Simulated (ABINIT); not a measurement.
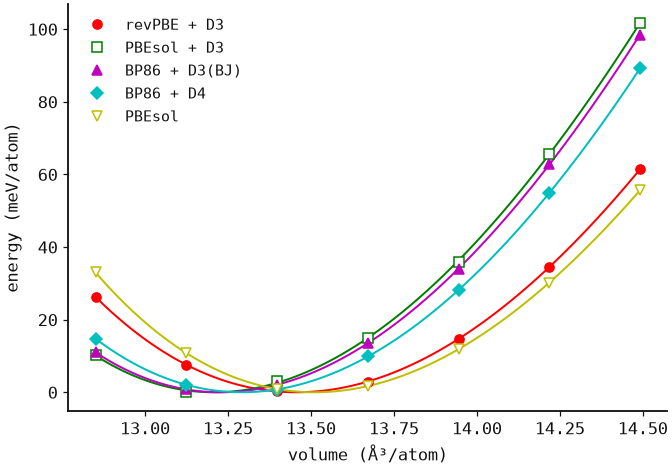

Caption: Energy against volume, with one curve for each functional, for Rh (space group Fm-3m).

Settings that differ: revPBE + D3: wave cutoff 544 eV; PBEsol + D3: wave cutoff 544 eV; BP86 + D3(BJ): wave cutoff 544 eV; BP86 + D4: wave cutoff 544 eV; PBEsol: wave cutoff 408 eV.

The fitted equilibrium volumes, smallest first, are PBEsol + D3 13.208, BP86 + D3(BJ) 13.228, BP86 + D4 13.292, revPBE + D3 13.456, PBEsol 13.511 Å³/atom. The fitted bulk moduli, smallest first, are revPBE + D3 283.7, PBEsol 293.1, BP86 + D4 305.0, BP86 + D3(BJ) 310.2, PBEsol + D3 317.2 GPa.

Calculation (ABINIT 10.8.3): plane-wave DFT, no spin polarisation; energies at scaled volumes of the given cell, shape and fractions fixed, counted from the fit's minimum, third-order Birch-Murnaghan fit. All runs: no spin polarisation.

k mesh 12×12×12; occupations Fermi–Dirac; smearing width 0.05 eV; potentials JTH PAW PBE v2.0.

Note: pressures at fixed basis lie under the slope of the energies.

Wall time of the runs: PBEsol equation of state, 62 s; BP86+D3(BJ) equation of state, 76 s; revPBE+D3 equation of state, 91 s; BP86+D4 equation of state, 2 min; PBEsol+D3 equation of state, 2.5 min. They ran on one thread of Arm Neoverse V1 or Arm Neoverse V2. This isn't a like-for-like benchmark. The hosts were shared with other jobs.
